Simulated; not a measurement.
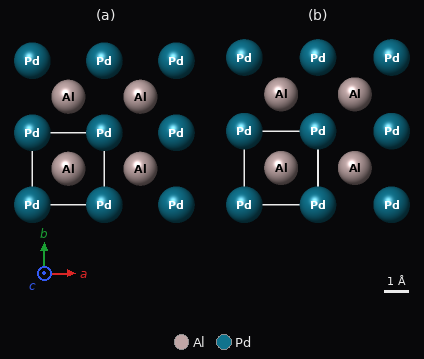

The structure of crystalline AlPd (a generated structure, set up in Pm-3m) (coarse preliminary run) before (left) and after (right) a relaxation, at one scale.

A spheres-only model of the cell of the calculation, repeated 2 × 2 × 1 with one cell outlined, seen along the c axis.

Case: Ni → Pd on all its sites, cell and atoms relaxed.

These are results of an electronic-structure code, DFT PBE, scalar-relativistic, plane waves, PAW, not measurements. Set-up: plane-wave cutoff 420 eV; k-point mesh 6 × 6 × 6; occupations gaussian; smearing width 0.1 eV; no spin polarisation; cell and atoms relaxed; force threshold 0.05 eV/Å; at most 60 steps.

Q: What changed between the two?

A: No atom moves by more than 0.005 Å relative to the cell. The drawn cell changes as follows: a = b = c 3.010 → 3.077 Å (+2.2 %); the volume changes by +6.8 %. Near-neighbour distances that change, for instance: Al–Pd 2.607 → 2.665 Å. The space group stays Pm-3m (No. 221). Over 2 accepted moves (3 points after the start) the energy falls by 62.7 meV per cell of the calculation. All forces vanish by symmetry, so only the cell relaxes. The pressure goes from 11.68 to −0.14 GPa. At 1 point the geometry stayed and the basis and grid were re-selected for the new cell (energy shift of 0.8 meV per cell of the calculation at most each time).

Timing: the PBE cell relaxation behind this (2 atoms in its input) took 1.9 s on one thread of AMD EPYC 9B14 (Zen 4), with a peak memory of 0.35 GiB. Command: `dft run input.yaml --threads 1 --pin off --max-ram 2560MiB --backend cpu --events-out ev --progress --plain --runs-dir out`. The host was shared, and the program was a development build.
